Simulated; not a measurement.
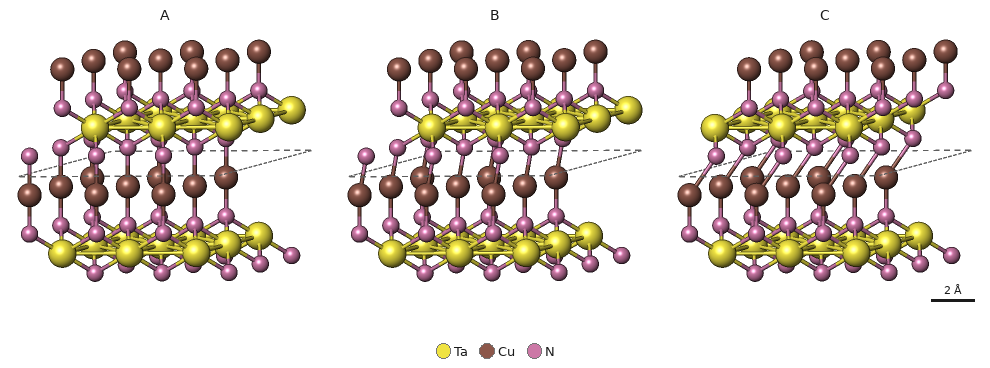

A scan of solid TaCuN2 (R-3m) along one coordinate. The picture is a ball-and-stick view of the layers on both sides of the dashed plane, seen from the side, nearly along that plane.

These are results of DFT PBEsol, scalar-relativistic, plane waves, PAW, not measurements. Settings: plane-wave cutoff 420 eV; k-point mesh 12 × 12 × 2; occupations gaussian; smearing width 0.03 eV; no spin polarisation. Energies (free energies at the smearing named) are counted from the relaxed crystal.

Which coordinate changes from frame to frame?

The crystal above a cut along the (0 0 1) plane of the conventional cell (between a plane of Cu below and one of N above, 1.83 Å apart) is slid rigidly by fractions of an in-plane lattice vector 3.12 Å long (a generalised stacking fault). In the frames the slip is 0.00 (A), 0.10 (B), 0.40 (C). One cut stands in each cell, which starts 17.3 Å high; nothing is relaxed, and the dashed outline marks the cut. Their energies are 0 mJ/m², 48 mJ/m², 1004 mJ/m².

Cost: 4 of the runs behind this (PBEsol single point; inputs of 12 atoms) needed 18 s to 2 min of wall time each, on 2 threads of Arm Neoverse V1. Launch command: `dft run input.yaml --threads 2 --pin off --max-ram 5120MiB --backend cpu --events-out ev --progress --plain --runs-dir out`. The hosts were shared, and the program was a development build.
